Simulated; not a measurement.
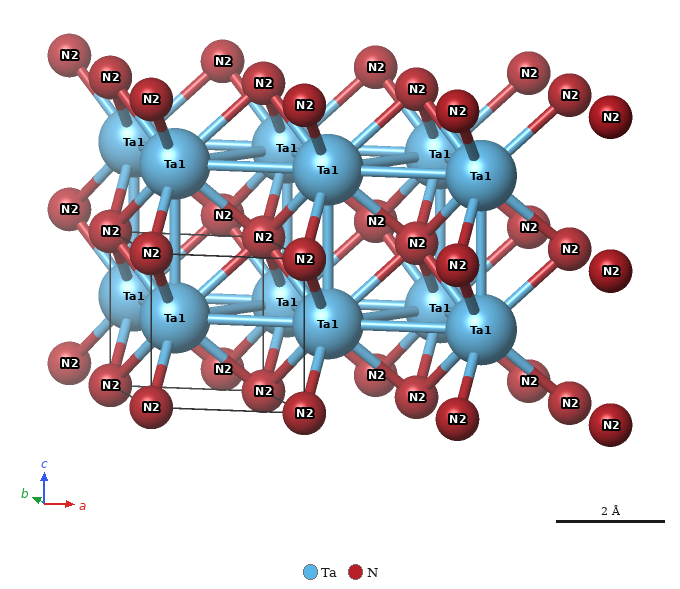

Figure 1. The starting structure (ball-and-stick view of the cell of the calculation, repeated 3 × 2 × 2, seen slightly off an axis; atoms are numbered from 1 in the order of the input). An atom can appear more than once, as a periodic image. Near neighbours in the periodic cell (some may lie outside the picture): Ta has 6 N at 2.23 Å and 8 Ta at 2.88 to 2.94 Å; N has 6 Ta at 2.23 Å.

**Geometry relaxation of TaN**

System: TaN (P-6m2, 2 atoms in the cell).
Method: DFT r2SCAN, scalar-relativistic, plane waves, PAW, no spin polarisation.

The structure derives from an entry of the Crystallography Open Database. Figures and captions count atoms from 1; the log counts them from 0 in places.

### Output
```
Engine: dft, aarch64-unknown-linux-gnu
Pseudopotentials: kind: paw
Pseudopotential: Ta, paw, valence charge 13, recommended cutoff 500 eV (meta_gga), Ta.paw
Pseudopotential: N, paw, valence charge 5, recommended cutoff 500 eV (meta_gga), N.paw
Functional definition: r2SCAN
  parameter k0 = 0.174
  parameter k1 = 0.065
  parameter a1 = 4.9479
  exchange = r2scan_x(k0 = k0, k1 = k1, a1 = a1)
  correlation = r2scan_c
Crystal: 2 atoms, lattice volume = 21.552 Å³
Basis set: ecut = 500 eV, 551 PW (Γ), exchange–correlation on 96×96×96 points (64 copies of the dense FFT grid, shifted against one another)
Bands: 13, of which v1, the nominal top of the filled ones, is band 9 counted from 1 (8 counted from 0)
Symmetry: 12 space group operations
Space group: P-6m2 (ITA 187), of the structure as read, at distance tolerance 2.8e-5 Å
k-points: 296 of 4536 (time reversal used)
Non-local potential: Ta, projectors of the file, l = 0: 3, l = 1: 2, l = 2: 2, l = 3: 1
Non-local potential: N, projectors of the file, l = 0: 2, l = 1: 2, l = 2: 1
PAW form: soft (Blöchl's): semilocal exchange-correlation on the pseudo side does not see the compensation charge
PAW frozen core: Ta, regenerated for the run's functional (the file was generated under x = pbe(κ = 0.804, μ = 0.2195149727645171), c = pbe(β = 0.06672455060314922))
PAW frozen core: N, regenerated for the run's functional (the file was generated under x = pbe(κ = 0.804, μ = 0.2195149727645171), c = pbe(β = 0.06672455060314922))
PAW one-centre angular grid: Ta, 590 points (default); XC on 160 Gauss nodes
PAW one-centre angular grid: N, 302 points (default); XC on 160 Gauss nodes
Initial density: superposition of atomic densities (neutral atoms: chi_scale 0, normalization atom), corrected by the library's trained network
Initial wavefunctions: pseudopotential atomic-orbital guess
Functional: x = r2scan, c = r2scan; τ floored in thin density (d = 2e-4 eV/Å³)
SCF iter   1: F=—  HF=-10331.701677 eV  |F-HF|=—  |Δ(HF+E_count)|=         —  Δρ=1.11e-2  dr2=9.21e-3  dr2_τ=1.21e-1  ethr=1.77e-3  ⟨swp⟩=6.0  Hψ=20900  notcnv=0
preconditioner: auto → none  [metal: Δε(μ)=0.063 eV  Ē_g=11.683 eV  σ=0.100 eV  W_gap=0.34  n_scr=8 (ndim 8)  ℏωp=25.3 eV  f_vac=0.000  D(μ)=0.05/eV (n_scr^D=0)  sad-step TF]
SCF iter   2: F=—  HF=-10331.800559 eV  |F-HF|=—  |Δ(HF+E_count)|=   9.89e-2  Δρ=8.57e-3  dr2=8.56e-3  dr2_τ=6.13e-4  ethr=5.11e-5  ⟨swp⟩=2.0  Hψ=9188  notcnv=0
SCF iter   3: F=—  HF=-10331.804498 eV  |F-HF|=—  |Δ(HF+E_count)|=   3.94e-3  Δρ=4.60e-3  dr2=3.44e-3  dr2_τ=5.06e-4  ethr=4.76e-5  ⟨swp⟩=2.0  Hψ=5584  notcnv=0
SCF iter   4: F=—  HF=-10331.804347 eV  |F-HF|=—  |Δ(HF+E_count)|=   1.50e-4  Δρ=2.69e-3  dr2=1.59e-3  dr2_τ=1.01e-4  ethr=1.91e-5  ⟨swp⟩=1.8  Hψ=4756  notcnv=0
SCF iter   5: F=—  HF=-10331.804118 eV  |F-HF|=—  |Δ(HF+E_count)|=   2.29e-4  Δρ=4.69e-4  dr2=4.54e-5  dr2_τ=3.19e-6  ethr=8.82e-6  ⟨swp⟩=2.1  Hψ=4713  notcnv=0
SCF iter   6: F=—  HF=-10331.804114 eV  |F-HF|=—  |Δ(HF+E_count)|=   4.13e-6  Δρ=3.18e-5  dr2=2.01e-7  dr2_τ=3.83e-8  ethr=2.52e-7  ⟨swp⟩=2.0  Hψ=5243  notcnv=0
SCF iter   7: F=-10331.804114 eV  HF=-10331.804114 eV  |F-HF|=1.05e-9  |Δ(HF+E_count)|=   3.65e-8  Δρ=1.25e-5  dr2=2.48e-8  dr2_τ=1.50e-9  ethr=5.56e-10  ⟨swp⟩=6.1  Hψ=18590  notcnv=0
SCF 1 converged in 7 iterations: F = -10331.804114 eV  dr2 = 2.48e-8
  greatest PAW one-centre occupation: 0.998 electrons in one spin orbital (limit 2), on the Ta atom at site 0 (counted from 0), in its partial waves of l = 0
relax step   1: F+E_penalty+E_count = -10331.80411390 eV  Δ(F+E_penalty+E_count) = +0.000e0 eV  max|allowed force component| = 1.850e-17 eV/Å  Δτ_max = 0.0000 Å  P = -0.241 GPa  Ω = 21.552 Å³  (7 SCF iters, dr2 threshold 1.00e-7 eV, accepted)
Crystal: 2 atoms, lattice volume = 21.509 Å³
Initial density: handed on by an earlier stage of this run
Initial wavefunctions: those handed on with the density
iter 1 solved again at ethr=3.57e-7 eV; its pass at ethr=3.10e-3 eV (dr2=6.42e-5 eV) is discarded
SCF iter   1: F=—  HF=-10331.803690 eV  |F-HF|=—  |Δ(HF+E_count)|=         —  Δρ=6.95e-4  dr2=9.51e-5  dr2_τ=2.48e-4  ethr=3.57e-7  ⟨swp⟩=2.5  Hψ=24684  notcnv=0
preconditioner: auto → none  [metal: Δε(μ)=0.058 eV  Ē_g=11.681 eV  σ=0.100 eV  W_gap=0.32  n_scr=8 (ndim 8)  ℏωp=25.3 eV  f_vac=0.000  D(μ)=0.05/eV (n_scr^D=0)]
SCF iter   2: F=—  HF=-10331.803852 eV  |F-HF|=—  |Δ(HF+E_count)|=   1.61e-4  Δρ=2.22e-4  dr2=5.31e-6  dr2_τ=1.08e-6  ethr=3.57e-7  ⟨swp⟩=2.0  Hψ=6215  notcnv=0
SCF iter   3: F=—  HF=-10331.803855 eV  |F-HF|=—  |Δ(HF+E_count)|=   2.88e-6  Δρ=8.88e-5  dr2=9.91e-7  dr2_τ=1.48e-7  ethr=2.95e-8  ⟨swp⟩=2.0  Hψ=5102  notcnv=0
SCF iter   4: F=—  HF=-10331.803855 eV  |F-HF|=—  |Δ(HF+E_count)|=   3.39e-7  Δρ=4.76e-5  dr2=3.73e-7  dr2_τ=6.54e-8  ethr=1.11e-9  ⟨swp⟩=6.0  Hψ=19056  notcnv=0
SCF iter   5: F=-10331.803855 eV  HF=-10331.803855 eV  |F-HF|=6.78e-9  |Δ(HF+E_count)|=   4.67e-8  Δρ=7.63e-6  dr2=4.86e-9  dr2_τ=5.04e-10  ethr=1.11e-9  ⟨swp⟩=5.8  Hψ=15699  notcnv=0
SCF 2 converged in 5 iterations: F = -10331.803855 eV  dr2 = 4.86e-9
relax step   2: F+E_penalty+E_count = -10331.80385490 eV  Δ(F+E_penalty+E_count) = +2.590e-4 eV  max|allowed force component| = 5.551e-17 eV/Å  Δτ_max = 0.0000 Å  P = +0.352 GPa  Ω = 21.509 Å³  energy of the carried Pulay correction = +1.804e-5 eV  (5 SCF iters, dr2 threshold 2.00e-7 eV, rejected (line search))
Crystal: 2 atoms, lattice volume = 21.537 Å³
iter 1 solved again at ethr=1.87e-7 eV; its pass at ethr=3.10e-3 eV (dr2=3.36e-5 eV) is discarded
SCF iter   1: F=—  HF=-10331.804095 eV  |F-HF|=—  |Δ(HF+E_count)|=         —  Δρ=5.04e-4  dr2=5.06e-5  dr2_τ=1.25e-4  ethr=1.87e-7  ⟨swp⟩=2.5  Hψ=24099  notcnv=0
preconditioner: auto → none  [metal: Δε(μ)=0.049 eV  Ē_g=11.672 eV  σ=0.100 eV  W_gap=0.27  n_scr=8 (ndim 8)  ℏωp=25.3 eV  f_vac=0.000  D(μ)=0.05/eV (n_scr^D=0)]
SCF iter   2: F=—  HF=-10331.804170 eV  |F-HF|=—  |Δ(HF+E_count)|=   7.58e-5  Δρ=1.54e-4  dr2=2.49e-6  dr2_τ=5.77e-7  ethr=1.87e-7  ⟨swp⟩=2.0  Hψ=6218  notcnv=0
SCF iter   3: F=—  HF=-10331.804172 eV  |F-HF|=—  |Δ(HF+E_count)|=   1.13e-6  Δρ=5.73e-5  dr2=3.30e-7  dr2_τ=4.16e-8  ethr=1.38e-8  ⟨swp⟩=2.3  Hψ=5219  notcnv=0
SCF iter   4: F=—  HF=-10331.804173 eV  |F-HF|=—  |Δ(HF+E_count)|=   9.79e-7  Δρ=3.21e-5  dr2=2.16e-7  dr2_τ=3.46e-8  ethr=1.83e-9  ⟨swp⟩=2.0  Hψ=5408  notcnv=0
SCF iter   5: F=—  HF=-10331.804173 eV  |F-HF|=—  |Δ(HF+E_count)|=   2.04e-8  Δρ=5.26e-6  dr2=2.62e-9  dr2_τ=2.56e-10  ethr=1.20e-9  ⟨swp⟩=2.0  Hψ=5207  notcnv=0
SCF iter   6: F=—  HF=-10331.804173 eV  |F-HF|=—  |Δ(HF+E_count)|=   2.80e-9  Δρ=7.19e-7  dr2=9.09e-11  dr2_τ=3.20e-11  ethr=1.46e-11  ⟨swp⟩=2.2  Hψ=6390  notcnv=0
SCF iter   7: F=-10331.804173 eV  HF=-10331.804173 eV  |F-HF|=3.64e-12  |Δ(HF+E_count)|=  2.91e-11  Δρ=2.78e-7  dr2=1.40e-11  dr2_τ=5.45e-13  ethr=1.00e-12  ⟨swp⟩=6.1  Hψ=16793  notcnv=0
SCF 3 converged in 7 iterations: F = -10331.804173 eV  dr2 = 1.40e-11
relax step   3: F+E_penalty+E_count = -10331.80417257 eV  Δ(F+E_penalty+E_count) = -5.867e-5 eV  max|allowed force component| = 1.850e-17 eV/Å  Δτ_max = 0.0000 Å  P = -0.022 GPa  Ω = 21.537 Å³  energy of the carried Pulay correction = +6.620e-6 eV  (7 SCF iters, accepted)
Initial wavefunctions: pseudopotential atomic-orbital guess (no wavefunctions were taken with the density)
iter 1 solved again at ethr=1.07e-7 eV; its pass at ethr=3.10e-3 eV (dr2=1.93e-5 eV) is discarded
SCF iter   1: F=—  HF=-10331.804164 eV  |F-HF|=—  |Δ(HF+E_count)|=         —  Δρ=3.18e-6  dr2=3.68e-10  dr2_τ=1.78e-9  ethr=1.07e-7  ⟨swp⟩=3.7  Hψ=31299  notcnv=0
eigensolver tolerance schedule: the retry pair's looser diagonalisation over-reported the residual by 52524.42 of it (diagonalisation noise at an unbounded share of the residual, at the tolerance the schedule requests for it); recorded, not acted on — ethr = c·dr2/N_el stays at c = 1.0e-1
preconditioner: auto → none  [metal: Δε(μ)=0.052 eV  Ē_g=11.673 eV  σ=0.100 eV  W_gap=0.28  n_scr=8 (ndim 8)  ℏωp=25.3 eV  f_vac=0.000  D(μ)=0.05/eV (n_scr^D=0)]
SCF iter   2: F=—  HF=-10331.804165 eV  |F-HF|=—  |Δ(HF+E_count)|=   8.46e-7  Δρ=2.01e-6  dr2=3.80e-10  dr2_τ=1.54e-10  ethr=2.04e-12  ⟨swp⟩=3.8  Hψ=9359  notcnv=0
SCF iter   3: F=—  HF=-10331.804165 eV  |F-HF|=—  |Δ(HF+E_count)|=  1.82e-12  Δρ=1.18e-6  dr2=4.51e-11  dr2_τ=4.29e-11  ethr=2.04e-12  ⟨swp⟩=2.1  Hψ=5133  notcnv=0
SCF iter   4: F=-10331.804165 eV  HF=-10331.804165 eV  |F-HF|=1.82e-12  |Δ(HF+E_count)|=  7.28e-11  Δρ=3.11e-7  dr2=2.45e-12  dr2_τ=2.92e-12  ethr=1.00e-12  ⟨swp⟩=7.0  Hψ=19779  notcnv=0
SCF 4 converged in 4 iterations: F = -10331.804165 eV  dr2 = 2.45e-12
relax step   4: F+E_penalty+E_count = -10331.80416488 eV  Δ(F+E_penalty+E_count) = +7.690e-6 eV  max|allowed force component| = 1.850e-17 eV/Å  Δτ_max = 0.0000 Å  P = -0.022 GPa  Ω = 21.537 Å³  stress off target by 3.01e-2 GPa  SCF on the basis re-selected at this cell (its energy is not comparable with the rows above)  (4 SCF iters)
```

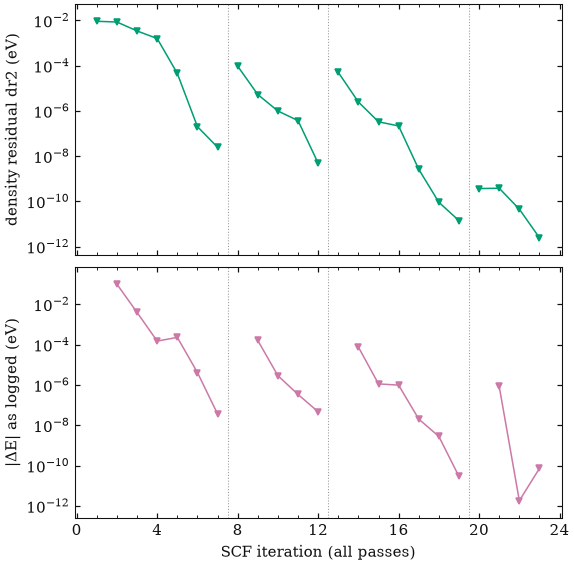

Figure 2. Convergence of the self-consistent field: density residual dr2 and size of the energy change against the SCF iteration. The dotted lines part the SCF passes of the relaxation: geometry steps, rejected trials and re-solves on a re-selected basis. The passes take 7, 5, 7 and 4 iterations.

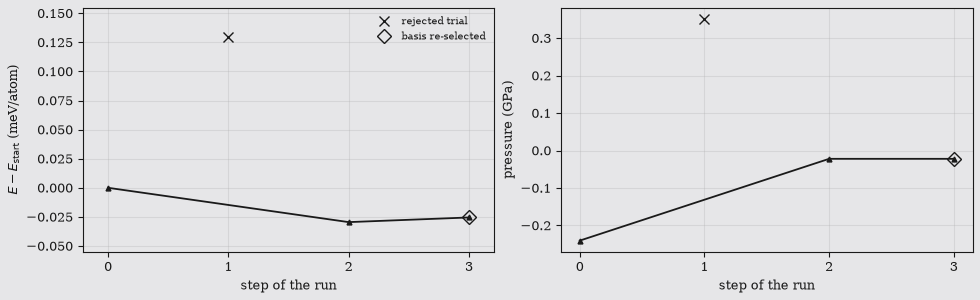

Figure 3. Progress of the relaxation, step by step (the first geometry is step 0 here and step 1 in the log). No atom moves by more than 0.005 Å relative to the cell. The volume changes by −0.1 %, with a = b 2.938 → 2.936 Å (−0.1 %), c 2.883 → 2.885 Å (+0.1 %). The space group stays P-6m2 (No. 187). Over 2 geometry steps the energy falls by next to nothing (0.0 meV per atom). All forces vanish by symmetry, so only the cell relaxes. Pressure: −0.24 GPa at the start and −0.02 GPa at the end. The line search rejected the trial step at point 1 (counted from 0) and went back. A last SCF at the same geometry on a re-selected plane-wave basis shifts the energy by +0.0 meV per atom.

```
basis re-selected at this cell: Δ(F+E_penalty+E_count) = +7.690e-6 eV, ΔP = -0.000 GPa vs the last step (what re-selecting the basis moved, of the pressure what is left beyond the Pulay correction that the steps carried, after the strain that the cell walked since its last selection, with what the two solves' SCF thresholds leave and, on support functions, any second-order correction that the steps lacked; it is no measure of the basis error at this ecutwfc). This SCF's stress stands 3.01e-2 GPa from its target on what of the cell is left free (relax.cell.stress_tol is 5.00e-2 GPa) and its largest allowed force component is 1.85e-17 eV/Å (relax.f_tol is 5.00e-3 eV/Å): within both
SCF converged after 4 iterations
Free energy (F): -10331.804165 eV
Harris-Foulkes:  -10331.804165 eV  (|F-HF|=1.82e-12)
Internal energy: -10331.803917 eV  (E = F + TS)
E sigma→0 (E₀):  -10331.804041 eV
Entropy (-TS):   -0.000248 eV (-0.124 meV/atom)
Fermi energy:    20.229028 eV
--- Per-component energies (eV) ---
  E_band       = -68.009416
  E_kinetic    = 501.383457
  E_local      = -603.220407  (includes V_loc(G=0)·N_el)
  E_nonlocal   = 59.440703
  E_hartree    = 203.860598
  E_xc         = -265.847098
  E_vxc        = -308.554157  (∫ρ·V_xc dr)
  E_paw        = -8552.171638  (= ΣΔE_a)
  E_vpaw       = -140.606223  (= ΣTr[D̂ρ^β])
  E_aug_tail   = 0.000082  (compensation charges beyond the density's cutoff)
  E_vtau       = 15.825949  (kinetic-family band-sum trace: ∫τ·v_τ [+ j·A + Jᵃ·Aᵃ] dr)
  E_ewald      = -1674.463769
  E_core_change = -0.785845  (= ΣΔE_core)
  E_smearing   = -0.000248  (= −TS)
  E_closure    = -0.000000  (closes the sum)
  Σ components = -10331.804165   (vs F -10331.804165, Δ=0.00e0)
--- Forces (eV/Å), atoms counted from 1 ---
  atom   1  Ta     0.00000000     0.00000000     0.00000000
  atom   2  N      0.00000000     0.00000000     0.00000000
  max |Σ_I F_I| component: 2.59e-16 eV/Å
--- Stress (GPa, compression-positive) ---
       -0.018184       0.000000       0.000000
        0.000000      -0.018184       0.000000
        0.000000       0.000000      -0.030118
  P = ⅓ Tr σ = -0.0222 GPa (-0.222 kbar)
--- Band table (eV; the first three rows and the last of 296) ---
  k-point 0: bands = ["-50.1828", "-15.8528", "-15.5895", "-15.5895", "1.4390", "15.4034", "15.4034", "15.8322", "17.0568", "22.6984", "23.9563", "23.9563", "24.4749"]
  k-point 1: bands = ["-50.1802", "-15.9034", "-15.5855", "-15.5855", "1.5451", "15.3693", "15.4466", "15.4466", "17.4524", "22.8937", "23.2465", "23.2465", "24.9956"]
  k-point 2: bands = ["-50.1728", "-16.0429", "-15.5743", "-15.5743", "1.8487", "14.4626", "15.5693", "15.5693", "18.2339", "22.3139", "22.3139", "23.4130", "25.3576"]
  k-point 295: bands = ["-50.0392", "-16.4864", "-16.2211", "-16.1658", "3.4257", "11.7392", "13.3675", "16.0556", "19.6864", "24.9619", "25.3447", "27.2002", "28.2436"]
--- Relaxed structure (3 steps of the walk, 2 accepted, 1 SCFs on fresh bases) ---
  F+E_penalty+E_count = -10331.80416488 eV   max|allowed force component| = 1.850e-17 eV/Å   (the final SCF, on the basis selected at the relaxed cell)
  cell:  # Å, volume = 21.5366 Å³
    - [2.936154327216609, 0.0, 0.0]
    - [-1.4680771636083045, 2.5427842368011904, 0.0]
    - [0.0, 0.0, 2.8846185527625496]
  atoms:
    - { symbol: Ta, position: [0.3333333333333333, 0.6666666666666666, 0.5] }
    - { symbol: N, position: [0.0, -2.7755575615628914e-17, 0.0] }
```

### Trajectory as extended XYZ (Å, eV, eV/Å), 4 frames, from step=1 to step=4
```
2
Lattice="2.9380 0.0000 0.0000 -1.4690 2.5444 0.0000 0.0000 0.0000 2.8830" Properties=species:S:1:pos:R:3:forces:R:3 step=1 energy=-10331.80411 pressure_GPa=-0.24
Ta    0.0000    1.6963    1.4415    0.0000   0.0000   0.0000
N     0.0000    0.0000    0.0000    0.0000   0.0000   0.0000
2
Lattice="2.9318 0.0000 0.0000 -1.4659 2.5390 0.0000 0.0000 0.0000 2.8895" Properties=species:S:1:pos:R:3:forces:R:3 step=2 energy=-10331.80386 pressure_GPa=0.35 accepted=F
Ta    0.0000    1.6927    1.4448    0.0000   0.0000   0.0000
N     0.0000    0.0000    0.0000    0.0000   0.0000   0.0000
2
Lattice="2.9362 0.0000 0.0000 -1.4681 2.5428 0.0000 0.0000 0.0000 2.8846" Properties=species:S:1:pos:R:3:forces:R:3 step=3 energy=-10331.80417 pressure_GPa=-0.02
Ta    0.0000    1.6952    1.4423    0.0000   0.0000   0.0000
N     0.0000    0.0000    0.0000    0.0000   0.0000   0.0000
2
Lattice="2.9362 0.0000 0.0000 -1.4681 2.5428 0.0000 0.0000 0.0000 2.8846" Properties=species:S:1:pos:R:3:forces:R:3 step=4 energy=-10331.80416 pressure_GPa=-0.02
Ta    0.0000    1.6952    1.4423    0.0000   0.0000   0.0000
N     0.0000    0.0000    0.0000    0.0000   0.0000   0.0000
```

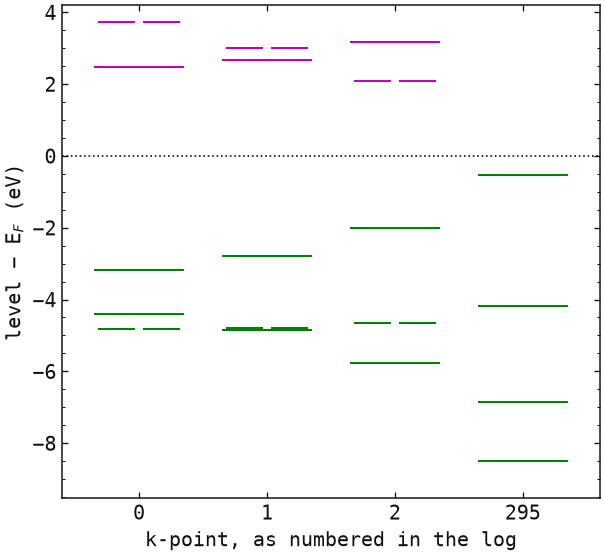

Figure 4. Kohn–Sham levels near the Fermi level (dotted) at the few k-points that the log prints; levels within 0.02 eV of each other stand side by side. The system is metallic on the full mesh.

This output came from the following input.

### Input file
```yaml
crystal:
  lattice:
    - [2.9379988584, 0.0, 0.0]
    - [-1.4689994292, 2.5443816477, 0.0]
    - [0.0, 0.0, 2.883]
  atoms:
    - { symbol: Ta, position: [0.3333333333, 0.6666666667, 0.5] }
    - { symbol: "N", position: [0.0, 0.0, 0.0] }
basis:
  ecutwfc: 500
kpoints:
  mp_grid: { grid: [18, 18, 14] }
hamiltonian:
  xc: r2scan
scf:
  occupations: { method: gaussian, width: 0.1 }
output:
  forces: true
  stress: true
  eigenvalues: true
relax:
  adjacent_minimum: "off"
  f_tol: 0.005
  max_steps: 80
  cell: { stress_tol: 0.05 }
```

Command:
```bash
dft run input.yaml --threads 2 --pin off --max-ram 5120MiB --backend cpu --events-out ev --progress --plain --runs-dir out
```

### Summary

- outcome: converged
- space group (tolerance 0.01 Å): P-6m2 (187)
- electrons treated: 18
- free energy: −10331.8042 eV
- Fermi energy: 20.229 eV
- gap on the k-point mesh: none (metallic)
- pressure: −0.02 GPa
- final volume: 21.54 Å³
- largest force (length of the vector) at the end: under 0.001 eV/Å
- final cell: a = 2.936 Å, b = 2.936 Å, c = 2.885 Å, α = 90.00°, β = 90.00°, γ = 120.00°
- hardware: 2 threads of Arm Neoverse V2, 24 GiB of memory available, shared host
- wall time: 36 s (CPU time 72 s)
- peak memory: 0.49 GiB

Spin–orbit coupling is left out, which matters for Ta.
